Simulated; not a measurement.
Input

```
crystal:
  lattice:
    - [2.8773167709, 0.0, 0.0]
    - [0.0, 4.550477654, 0.0]
    - [0.0, 0.0, 23.9163985269]
  atoms:
    - { symbol: Zn, position: [0.5, 0.8711059379, 0.3095319545] }
    - { symbol: Pt, position: [0.0, 0.3681584861, 0.3177895729] }
    - { symbol: Zn, position: [0.5, 0.2973495144, 0.4075830226] }
    - { symbol: Pt, position: [0.0, 0.8015405175, 0.4069615275] }
    - { symbol: Zn, position: [0.5, 0.6994517471, 0.500000061] }
    - { symbol: Pt, position: [0.0, 0.1994517361, 0.4999999546] }
    - { symbol: Zn, position: [0.5, 0.1015533369, 0.5924168304] }
    - { symbol: Pt, position: [0.0, 0.5973624562, 0.5930386583] }
    - { symbol: Zn, position: [0.5, 0.5277961089, 0.6904683389] }
    - { symbol: Pt, position: [0.0, 1.0307436381, 0.6822100793] }
basis:
  ecutwfc: 420
kpoints:
  mp_grid: { grid: [12, 8, 1] }
  band_path:
    path: [[0.5, 0, 0], [0, 0, 0], [0, 0.5, 0], [0.5, 0.5, 0], [0, 0, 0]]
    npoints: 12
hamiltonian:
  xc: pbe
scf:
  occupations: { method: gaussian, width: 0.1 }
  n_extra_bands: 52
output:
  forces: true
  eigenvalues: true
  populations: true
  fatbands: true
  write_density: true
  write_potential: true
  elf: true
  volumetric_format: npy
magnetization:
  noncollinear: true
  spin_orbit: true
efield:
  axis: 3
  dipole_correction: true
  ramp_width: 0.04
```

Launched as:

```sh
dft run input.yaml --threads 4 --pin off --max-ram 10240MiB --backend cpu --events-out ev --progress --plain --runs-dir out
```

Level of theory: DFT PBE, spin-orbit coupling, plane waves, PAW.

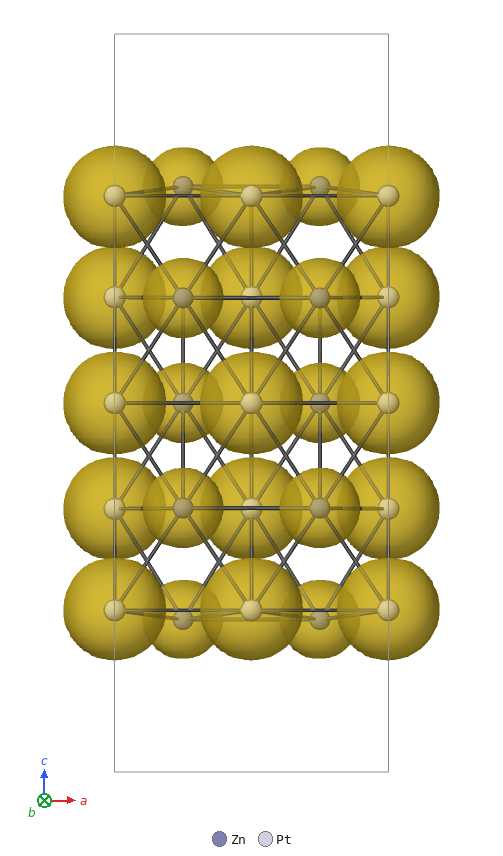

ZnPt (slab). Isosurface of the valence charge density (pseudo) at 0.6 e/Å³ (yellow), seen along the b axis. Sticks mark near contacts.

The density is the valence pseudo-density of a PAW calculation; it isn't the true density close to the nuclei.

What does this surface tell about the bonding?

Answer. At this value the density breaks into separate islands; it holds about 80 % of the electrons treated as valence (semicore included). It bridges none of the near contacts. It is pinched off along the shortest Zn–Pt (2.60 Å), Pt–Pt (2.87 Å), Zn–Zn (2.87 Å) and Zn–Pt (2.67 Å) contacts. On the grid the lowest density along these lines, outside the cores, is 0.34 e/Å³ (Zn–Pt, 2.60 Å), 0.34 e/Å³ (Pt–Pt, 2.87 Å), 0.17 e/Å³ (Zn–Zn, 2.87 Å) and 0.3 e/Å³ (Zn–Pt, 2.67 Å).

Metal or insulator at this level of theory?

Answer. It has no gap at the Fermi level at this level of theory.

Cost: the PBE single point with spin-orbit coupling behind this (10 atoms in its input) needed 17 min of wall time on 4 threads of Arm Neoverse V2, with a peak memory of 6.3 GiB. The host was shared, and the program was a development build.
